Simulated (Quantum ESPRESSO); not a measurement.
## A series of single points on CrB

System: CrB (4 atoms in the cell).
Method: Kohn-Sham DFT of a periodic cell, LDA, GBRV 1.5 LDA, spin-polarised (Quantum ESPRESSO 7.5).

The 7 runs differ only in the geometry, by an even scaling of the cell at fixed fractional positions. The structure derives from an entry of the Crystallography Open Database.

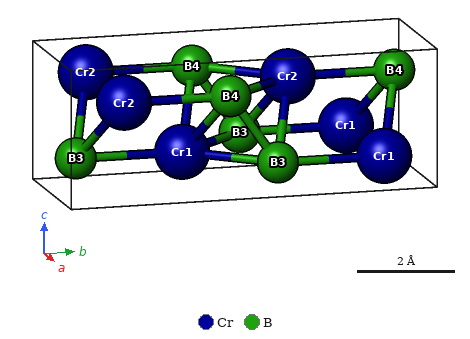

Figure 1. The structure of run 4 (ball-and-stick view of the cell 2 times as large as that of the calculation, set on its symmetry axes, seen slightly off an axis; atoms are numbered from 1 in the order of the input). An atom can appear more than once, as a periodic image.

## Input of run 4
```
&CONTROL
  calculation = 'scf'
  prefix = 'pwscf'
  outdir = './tmp'
  pseudo_dir = './pseudo'
  tprnfor = .true.
  tstress = .true.
  disk_io = 'nowf'
/
&SYSTEM
  ibrav = 0
  nat = 4
  ntyp = 2
  ecutwfc = 45
  ecutrho = 360
  nbnd = 28
  occupations = 'smearing'
  smearing = 'fd'
  degauss = 0.00367493
  nspin = 2
  starting_magnetization(1) = 0.2143
  starting_magnetization(2) = 0
/
&ELECTRONS
  conv_thr = 8d-10
  electron_maxstep = 120
  mixing_beta = 0.3
/
ATOMIC_SPECIES
Cr    51.9961 cr_lda_v1.5.uspp.F.UPF
B     10.8100 b_lda_v1.4.uspp.F.UPF
CELL_PARAMETERS angstrom
   1.4845000000   -3.9290000000    0.0000000000
   1.4845000000    3.9290000000    0.0000000000
   0.0000000000    0.0000000000    2.9320000000
ATOMIC_POSITIONS crystal
Cr     0.1445000000    0.8555000000    0.2500000000
Cr     0.8555000000    0.1445000000    0.7500000000
B      0.4350000000    0.5650000000    0.2500000000
B      0.5650000000    0.4350000000    0.7500000000
K_POINTS automatic
8 8 8 0 0 0
```

Command:
```bash
OMP_NUM_THREADS=1 mpirun -n 2 pw.x -nk 2 -in pw.in > pw.out
```

Run 2 differs from it as follows:
```diff
-   1.4845000000   -3.9290000000    0.0000000000
-   1.4845000000    3.9290000000    0.0000000000
-   0.0000000000    0.0000000000    2.9320000000
+   1.4644367297   -3.8758988960    0.0000000000
+   1.4644367297    3.8758988960    0.0000000000
+   0.0000000000    0.0000000000    2.8923735208
```

## Results, with one run withheld

```csv
run,volume per atom (Å³),"free energy per atom, from the lowest run given (meV)",pressure (GPa)
1,8.038,0.00,−2.29
2,8.209,?,?
3,8.380,18.73,−14.98
4,8.551,37.54,−20.34
5,8.722,61.79,−25.19
6,8.893,90.95,−29.49
7,9.064,124.47,−33.41
```

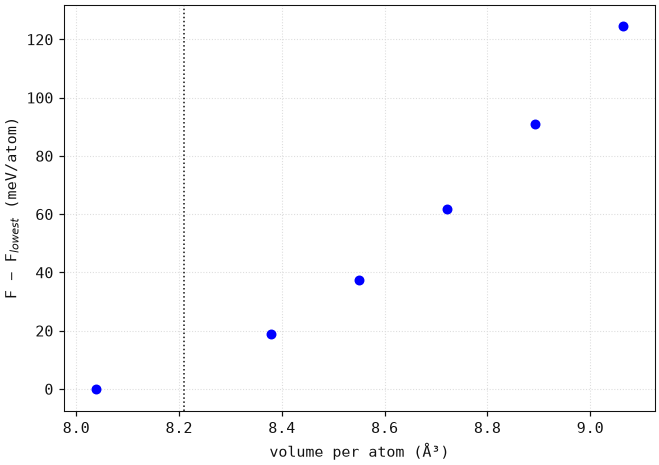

Figure 2. Free energy per atom of the runs given; the dotted line marks run 2.

What should run 2 give?

A cubic polynomial in V^(−2/3) (the Birch–Murnaghan form), fitted to the 6 runs given, misses them by at most 0.01 meV per atom. With x = V^(−2/3) − 0.23829 Å⁻², it reads F = 43.539 − 7301.4 x + 3.0294e+05 x² + 53779 x³ (meV per atom). At run 2 it gives 5.98 meV per atom, and the run itself gives 5.98. The slope of the fit gives a pressure −dF/dV of −8.89 GPa there, and the run prints −8.97 GPa. The two needn't agree exactly: the fit is approximate, and the printed stress carries an error of its own. The fit has no minimum inside this range.

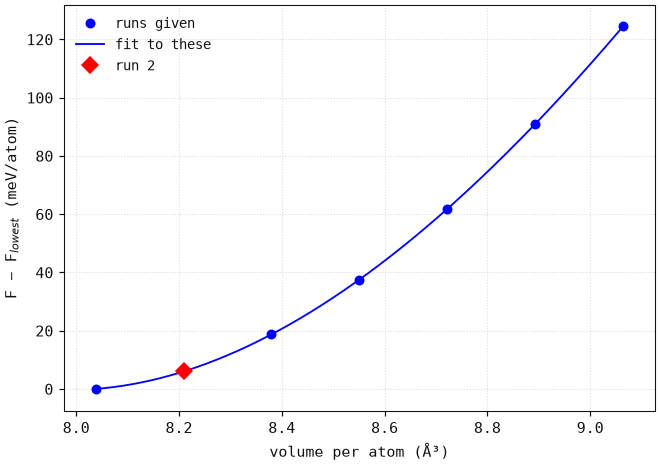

Figure 3. The fit and the withheld run.

## Some lines of the output (run 2)
```
[...]
     total energy              =    -363.91077427 Ry
     total energy              =    -363.91222342 Ry
     total energy              =    -363.91296661 Ry
     total energy              =    -363.91295334 Ry
     total energy              =    -363.91303475 Ry
     total energy              =    -363.91303675 Ry
     total energy              =    -363.91303732 Ry
     total energy              =    -363.91303737 Ry
     total energy              =    -363.91303742 Ry
     the Fermi energy is    18.2606 ev
!    total energy              =    -363.91303743 Ry
     The total energy is F=E-TS. E is the sum of the following terms:
     Computing stress (Cartesian axis) and pressure
          total   stress  (Ry/bohr**3)                   (kbar)     P=      -89.69
```

Notes on the run: negative rho.

Timing: 7 timed runs behind this (LDA single point; inputs of 4 atoms) took 78 s to 1.8 min of wall time each (median 91 s), on 2 MPI ranks of Arm Neoverse V2. The hosts were shared with other jobs, which can slow a run.
